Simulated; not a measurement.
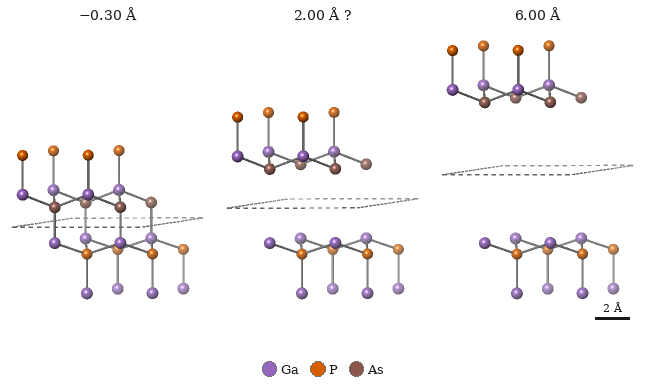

Crystalline Ga2AsP (R3m): the crystal is pulled apart rigidly along the normal of the (0 0 −1) plane of the conventional cell, at a cut between a plane of Ga below and one of As above, 2.45 Å apart. One cut stands in each cell, which starts 19.3 Å high; nothing is relaxed, and the dashed outline marks the cut. Style: ball-and-stick. Shown: the layers on both sides of the cut, from the side, nearly along the cut plane.

Theory: DFT r2SCAN, scalar-relativistic, plane waves, PAW. (plane-wave cutoff 500 eV; k-point mesh 8 × 8 × 2; occupations gaussian; smearing width 0.05 eV; no spin polarisation). Energies (free energies at the smearing named) are counted from the relaxed crystal.

| opening (Å) | ΔE per area (J/m²) |
| --- | --- |
| −0.30 | 0.593 |
| −0.15 | 0.120 |
| 0.00 | 0.000 |
| 0.25 | 0.201 |
| 0.50 | 0.608 |
| 0.75 | 1.060 |
| 1.00 | 1.487 |
| 1.50 | 2.154 |
| 2.00 | ? |
| 3.00 | 2.932 |
| 4.50 | 3.029 |
| 6.00 | 3.048 |

> Estimate the missing energy from the other rows, and compare with the calculation.

A straight line between the two neighbours gives 2.413 J/m². A cubic through the four nearest rows (1.00, 1.50, 3.00, 4.50) gives, with Lagrange weights, (−0.3571)(1.487) + (1.1111)(2.154) + (0.2778)(2.932) + (−0.0317)(3.029) = 2.581 J/m². The calculation gives 2.574 J/m², so the cubic is 0.007 J/m² too high and the straight line 0.161 J/m² too low, as the curve bends downwards here.

The whole profile:

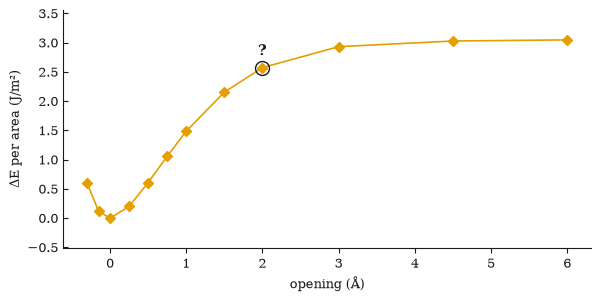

Timing: 12 of the runs behind this (r2SCAN single point; inputs of 12 atoms) needed 26 to 63 s of wall time each (median 34 s), on 2 threads of Intel Xeon Platinum 8488C (Sapphire Rapids). Launch command: `dft run input.yaml --threads 2 --pin off --max-ram 5120MiB --backend cpu --events-out ev --progress --plain --runs-dir out`. The hosts were shared with other jobs. The program was a development build.
